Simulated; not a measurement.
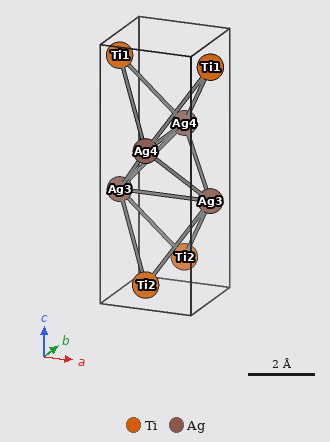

The input geometry of run 1 (ball-and-stick view of the cell of the calculation, seen at an oblique angle; atoms are numbered from 1 in the order of the input).

# Two runs on TiAg

System: TiAg (P4/nmm, 4 atoms in the cell).
Method of run 1: DFT PBE, scalar-relativistic, plane waves, PAW, no spin polarisation.

The structure derives from a Materials Project entry. Text and figures count atoms from 1; the logs count them from 0 in places.

### The input, run 1
```yaml
crystal:
  lattice:
    - [2.9947886259, 0.0, 0.0]
    - [0.0, 2.9947886259, 0.0]
    - [0.0, 0.0, 8.2655099688]
  atoms:
    - { symbol: Ti, position: [0.0, 0.5, 0.9051063645] }
    - { symbol: Ti, position: [0.5, 0.0, 0.0948936355] }
    - { symbol: Ag, position: [0.0, 0.5, 0.3878463464] }
    - { symbol: Ag, position: [0.5, 0.0, 0.6121536536] }
basis:
  ecutwfc: 420
kpoints:
  mp_grid: { grid: [14, 14, 6] }
hamiltonian:
  xc: pbe
scf:
  occupations: { method: gaussian, width: 0.1 }
output:
  forces: true
  stress: true
  eigenvalues: true
```

Launched with:
```bash
dft run input.yaml --threads 1 --pin off --max-ram 1331MiB --backend cpu --events-out ev --progress --plain --runs-dir out
```

Hardware: 1 thread of an x86-64 CPU, shared host.

### Output, shortened to warnings, some set-up lines, iterations and results (run 1)
```
Basis set: ecut = 420 eV, 1411 PW (Γ), exchange–correlation on 48×48×120 points (8 copies of the dense FFT grid, shifted against one another)
Symmetry: 16 space group operations
k-points: 144 of 1176
Initial density: superposition of atomic densities (neutral atoms: chi_scale 0, normalization atom), corrected by the library's trained network
[...]
SCF iter   1: F=—  HF=-20180.115723 eV  |F-HF|=—  |Δ(HF+E_count)|=         —  Δρ=6.24e-3  dr2=2.07e-2  ethr=1.77e-3  ⟨swp⟩=3.4  Hψ=16372  notcnv=0
SCF iter   2: F=—  HF=-20180.116689 eV  |F-HF|=—  |Δ(HF+E_count)|=   9.66e-4  Δρ=3.71e-3  dr2=7.27e-3  ethr=3.35e-5  ⟨swp⟩=1.2  Hψ=6661  notcnv=0
SCF iter   3: F=—  HF=-20180.116939 eV  |F-HF|=—  |Δ(HF+E_count)|=   2.50e-4  Δρ=5.02e-4  dr2=1.66e-4  ethr=1.17e-5  ⟨swp⟩=2.0  Hψ=5827  notcnv=0
SCF iter   4: F=—  HF=-20180.116965 eV  |F-HF|=—  |Δ(HF+E_count)|=   2.60e-5  Δρ=1.70e-4  dr2=1.89e-5  ethr=2.67e-7  ⟨swp⟩=2.5  Hψ=7815  notcnv=0
SCF iter   5: F=—  HF=-20180.116973 eV  |F-HF|=—  |Δ(HF+E_count)|=   7.85e-6  Δρ=5.27e-5  dr2=2.39e-6  ethr=3.04e-8  ⟨swp⟩=2.2  Hψ=8439  notcnv=0
SCF iter   6: F=—  HF=-20180.116973 eV  |F-HF|=—  |Δ(HF+E_count)|=   8.87e-8  Δρ=1.43e-5  dr2=1.29e-7  ethr=3.86e-9  ⟨swp⟩=2.0  Hψ=7052  notcnv=0
SCF iter   7: F=-20180.116973 eV  HF=-20180.116973 eV  |F-HF|=6.87e-9  |Δ(HF+E_count)|=   2.02e-8  Δρ=3.19e-6  dr2=1.24e-8  ethr=1.61e-10  ⟨swp⟩=6.9  Hψ=18035  notcnv=0
SCF 1 converged in 7 iterations: F = -20180.116973 eV  dr2 = 1.24e-8
SCF converged after 7 iterations
Free energy (F): -20180.116973 eV
Harris-Foulkes:  -20180.116973 eV  (|F-HF|=6.87e-9)
Internal energy: -20180.109091 eV  (E = F + TS)
E sigma→0 (E₀):  -20180.113032 eV
Entropy (-TS):   -0.007881 eV (-1.970 meV/atom)
Fermi energy:    14.049403 eV
--- Per-component energies (eV) ---
  E_band       = -894.179114
  E_kinetic    = 1598.132757
  E_local      = -7259.384546  (includes V_loc(G=0)·N_el)
  E_nonlocal   = 175.839619
  E_hartree    = 3234.257145
  E_xc         = -564.213722
  E_vxc        = -713.022156  (∫ρ·V_xc dr)
  E_paw        = -9898.753361  (= ΣΔE_a)
  E_vpaw       = -1164.260138  (= ΣTr[D̂ρ^β])
  E_aug_tail   = 0.000856  (compensation charges beyond the density's cutoff)
  E_ewald      = -7465.987839
  E_smearing   = -0.007881  (= −TS)
  E_closure    = -0.000000  (closes the sum)
  Σ components = -20180.116973   (vs F -20180.116973, Δ=0.00e0)
--- Forces (eV/Å), atoms counted from 1 ---
  atom   1  Ti     0.00000000     0.00000000    -2.61838124
  atom   2  Ti     0.00000000     0.00000000     2.61838124
  atom   3  Ag     0.00000000     0.00000000    -1.06026255
  atom   4  Ag     0.00000000     0.00000000     1.06026255
  max |Σ_I F_I| component: 0.00e0 eV/Å
--- Stress (GPa, compression-positive) ---
       -1.187263       0.000000       0.000000
        0.000000      -1.187263       0.000000
        0.000000       0.000000       2.069100
  P = ⅓ Tr σ = -0.1018 GPa (-1.018 kbar)
```

The input of run 2 differs as follows (lines with − go, lines with + come):
```diff
-    - [2.9947886259, 0.0, 0.0]
-    - [0.0, 2.9947886259, 0.0]
-    - [0.0, 0.0, 8.2655099688]
+    - [2.90381219, 0.0, 0.0]
+    - [0.0, 2.90381219, 0.0]
+    - [0.0, 0.0, 8.13270293]
-    - { symbol: Ti, position: [0.0, 0.5, 0.9051063645] }
-    - { symbol: Ti, position: [0.5, 0.0, 0.0948936355] }
-    - { symbol: Ag, position: [0.0, 0.5, 0.3878463464] }
-    - { symbol: Ag, position: [0.5, 0.0, 0.6121536536] }
+    - { symbol: Ti, position: [0.0, 0.5, 0.883488] }
+    - { symbol: Ti, position: [0.5130449208, 0.0048970109, 0.1140909107] }
+    - { symbol: Ag, position: [0.0, 0.5, 0.3732514] }
+    - { symbol: Ag, position: [0.5, 0.0, 0.6267486] }
-  mp_grid: { grid: [14, 14, 6] }
+  mp_grid: { grid: [12, 12, 6] }
```

How does run 2 compare with run 1?

With the same functional and potentials, run 2 lies 150.9 meV per atom lower (other lines of the input change too). The pressure goes from −0.10 to 2.28 GPa. The largest force goes from 2.618 to 0.228 eV/Å. The volume per atom goes from 18.53 to 17.14 Å³. The number of SCF iterations is the same. The irreducible k-points go from 144 to 436. The plane waves at Γ go from 1411 to 1351.

### Output, shortened to warnings, some set-up lines, iterations and results (run 2)
```
Basis set: ecut = 420 eV, 1351 PW (Γ), exchange–correlation on 40×40×120 points (8 copies of the dense FFT grid, shifted against one another)
Symmetry: 1 space group operations
k-points: 436 of 864 (time reversal used)
Initial density: superposition of atomic densities (neutral atoms: chi_scale 0, normalization atom), corrected by the library's trained network
[...]
SCF iter   1: F=—  HF=-20180.718009 eV  |F-HF|=—  |Δ(HF+E_count)|=         —  Δρ=5.50e-3  dr2=9.08e-3  ethr=1.77e-3  ⟨swp⟩=3.8  Hψ=48607  notcnv=0
SCF iter   2: F=—  HF=-20180.720062 eV  |F-HF|=—  |Δ(HF+E_count)|=   2.05e-3  Δρ=3.31e-3  dr2=3.81e-3  ethr=1.46e-5  ⟨swp⟩=1.9  Hψ=20947  notcnv=0
SCF iter   3: F=—  HF=-20180.720735 eV  |F-HF|=—  |Δ(HF+E_count)|=   6.72e-4  Δρ=4.12e-4  dr2=1.43e-4  ethr=6.15e-6  ⟨swp⟩=2.1  Hψ=19847  notcnv=0
SCF iter   4: F=—  HF=-20180.720738 eV  |F-HF|=—  |Δ(HF+E_count)|=   3.46e-6  Δρ=1.25e-4  dr2=1.44e-5  ethr=2.30e-7  ⟨swp⟩=2.2  Hψ=20495  notcnv=0
SCF iter   5: F=—  HF=-20180.720704 eV  |F-HF|=—  |Δ(HF+E_count)|=   3.37e-5  Δρ=3.31e-5  dr2=2.29e-6  ethr=2.33e-8  ⟨swp⟩=2.6  Hψ=25380  notcnv=0
SCF iter   6: F=—  HF=-20180.720704 eV  |F-HF|=—  |Δ(HF+E_count)|=   8.61e-8  Δρ=1.26e-5  dr2=1.71e-7  ethr=3.69e-9  ⟨swp⟩=2.4  Hψ=21840  notcnv=0
SCF iter   7: F=-20180.720704 eV  HF=-20180.720704 eV  |F-HF|=3.10e-8  |Δ(HF+E_count)|=   2.71e-8  Δρ=4.45e-6  dr2=3.63e-8  ethr=1.61e-10  ⟨swp⟩=6.8  Hψ=53358  notcnv=0
SCF 1 converged in 7 iterations: F = -20180.720704 eV  dr2 = 3.63e-8
SCF converged after 7 iterations
Free energy (F): -20180.720704 eV
Harris-Foulkes:  -20180.720704 eV  (|F-HF|=3.10e-8)
Internal energy: -20180.713573 eV  (E = F + TS)
E sigma→0 (E₀):  -20180.717139 eV
Entropy (-TS):   -0.007132 eV (-1.783 meV/atom)
Fermi energy:    15.508918 eV
--- Per-component energies (eV) ---
  E_band       = -814.843588
  E_kinetic    = 1599.163322
  E_local      = -6743.940654  (includes V_loc(G=0)·N_el)
  E_nonlocal   = 173.487558
  E_hartree    = 3016.677608
  E_xc         = -565.981731
  E_vxc        = -715.461316  (∫ρ·V_xc dr)
  E_paw        = -9896.981243  (= ΣΔE_a)
  E_vpaw       = -1161.459610  (= ΣTr[D̂ρ^β])
  E_aug_tail   = 0.000876  (compensation charges beyond the density's cutoff)
  E_ewald      = -7763.139309
  E_smearing   = -0.007132  (= −TS)
  E_closure    = 0.000000  (closes the sum)
  Σ components = -20180.720704   (vs F -20180.720704, Δ=0.00e0)
--- Forces (eV/Å), atoms counted from 1 ---
  atom   1  Ti     0.13740663     0.05163927    -0.04806345
  atom   2  Ti    -0.19185628    -0.07213281     0.09969598
  atom   3  Ag     0.05353636     0.02014410    -0.13660332
  atom   4  Ag     0.00091086     0.00034846     0.08498169
  max |Σ_I F_I| component: 1.09e-5 eV/Å
--- Stress (GPa, compression-positive) ---
        2.259743       0.004265      -0.324348
        0.004265       2.255279      -0.121492
       -0.324348      -0.121492       2.320244
  P = ⅓ Tr σ = 2.2784 GPa (22.784 kbar)
```

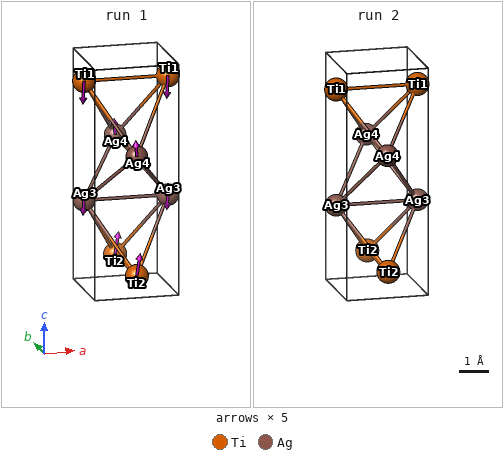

The two input geometries at one scale (ball-and-stick view of the cell of the calculation, seen slightly off an axis). The pink arrows on the first give the shifts of the atoms relative to the cell, with their mean removed, magnified 5 times. The atom that moves furthest relative to the cell is Ti1 (0.17 Å). By element the largest moves are Ti 0.17 Å, Ag 0.12 Å. (The mean shift of all atoms is removed.) The drawn cell changes as follows: a = b 2.995 → 2.904 Å (−3.0 %), c 8.266 → 8.133 Å (−1.6 %); the volume changes by −7.5 %. Among the contacts that change: Ti2–Ag3 3.217 → 2.917 Å, Ti1–Ag4 3.217 → 2.928 Å, Ti1–Ti2 2.635 → 2.808 Å, Ag3–Ag4 2.815 → 2.910 Å.

### The two runs side by side

| quantity | run 1 | run 2 |
| --- | --- | --- |
| outcome | converged | converged |
| free energy per atom (eV) | −5045.0292 | −5045.1802 |
| energy per atom, smearing taken to zero (eV) | −5045.0283 | −5045.1793 |
| gap on the mesh (eV) | 0.00 | 0.00 |
| pressure (GPa) | −0.10 | 2.28 |
| volume per atom (Å³) | 18.53 | 17.14 |
| largest force (eV/Å) | 2.618 | 0.228 |
| SCF iterations | 7 | 7 |
| irreducible k-points | 144 | 436 |
| plane waves at Γ | 1411 | 1351 |
| wall time (shared host) | 33 s | 2.1 min |
